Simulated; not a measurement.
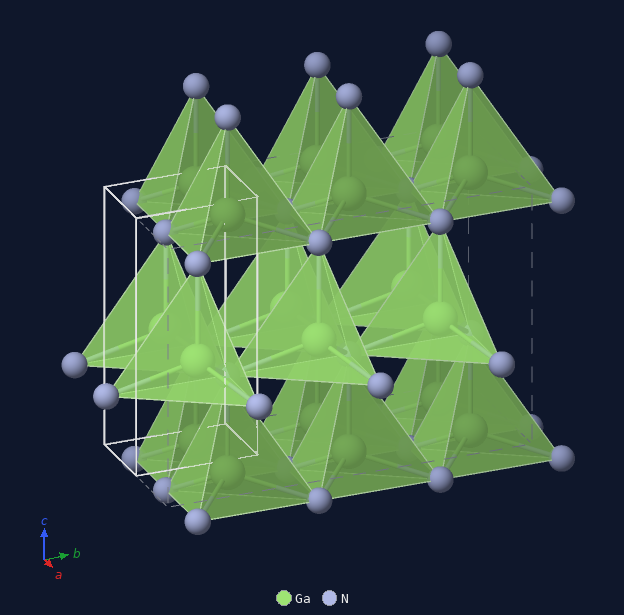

View slightly off an axis, drawn as a polyhedral model. A 2×3×1 array of cells is drawn; the simulation cell has the solid edges. Some atoms of the next cells are drawn as well.

Input used:
```yaml
crystal:
  lattice:
    - [3.1733086185, 0.0, 0.0]
    - [-1.5866543092, 2.7481658777, 0.0]
    - [0.0, 0.0, 5.1699942632]
  atoms:
    - { symbol: Ga, position: [0.3333333333, 0.6666666667, -0.0007953834] }
    - { symbol: Ga, position: [0.6666666667, 0.3333333333, 0.4992046166] }
    - { symbol: "N", position: [0.3333333333, 0.6666666667, 0.3757953834] }
    - { symbol: "N", position: [0.6666666667, 0.3333333333, 0.8757953834] }
basis:
  ecutwfc: 420
kpoints:
  mp_grid: { grid: [12, 12, 6] }
hamiltonian:
  xc: pbe
scf:
  occupations: { method: fixed }
output:
  eigenvalues: true
phonons:
  method: dfpt
  dielectric: true
  rigid_motions: translations
  eigenvectors: true
```
Run as:
```sh
dft run input.yaml --threads 1 --pin off --max-ram 3072MiB --backend cpu --events-out ev --progress --plain --runs-dir out
```

Results below were computed with an electronic-structure code, DFT PBE, scalar-relativistic, plane waves, PAW; the settings were a 420 eV plane-wave basis, k-mesh 12×12×6, no spin polarisation.

What is the electronic character?

A semiconductor at this level, with a gap of 1.99 eV on the k-mesh (the true edges may lie between mesh points, so the gap can be somewhat smaller).

Give the high-frequency dielectric constant.

ε∞ averages 5.8.

Provenance: a structure as deposited in the Crystallography Open Database. The cell was then strained or its atoms displaced on purpose. A calculation with the program used it as input.

Time and hardware: the PBE phonon run behind this took 1.7 min of wall time on one thread of AMD EPYC 9R45 (Zen 5), with a peak memory of 1.4 GiB. The host was shared with other jobs. The program was a development build.
